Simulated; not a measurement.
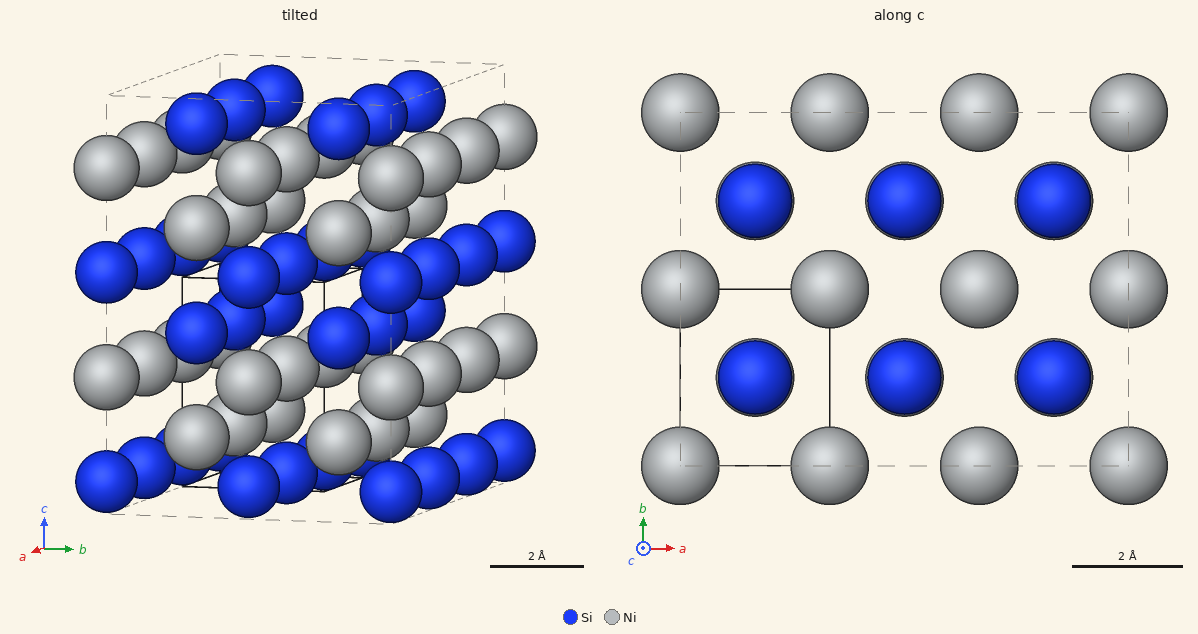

This spheres-only model is shown slightly off an axis and along the c axis. Solid lines give the conventional unit cell, repeated here 3×2×2 times. Cell: a = 2.739 Å, b = 3.237 Å, c = 4.575 Å, α = 90.00°, β = 90.00°, γ = 90.00°.

- The solid is SiNi.
- The symmetry is that of Pmmn (No. 59), on a primitive orthorhombic lattice.
- Atoms per cell: 4 (2 Si, 2 Ni).

The model was built from a structure as deposited in the Crystallography Open Database. It was relaxed with the program, DFT PBEsol, scalar-relativistic, plane waves, PAW under a constraint or pressure on the cell, so some stress remains.

At this level of theory the run's own cell isn't at rest (compressed, at 25 GPa), so its distances can differ from those at equilibrium, the more so the softer the solid.

Run time: the run behind this (4 atoms in its input) took 2.3 min (wall time) on one thread of Arm Neoverse V1, with a peak memory of 0.56 GiB. The host was shared with other jobs. The program was a development build.
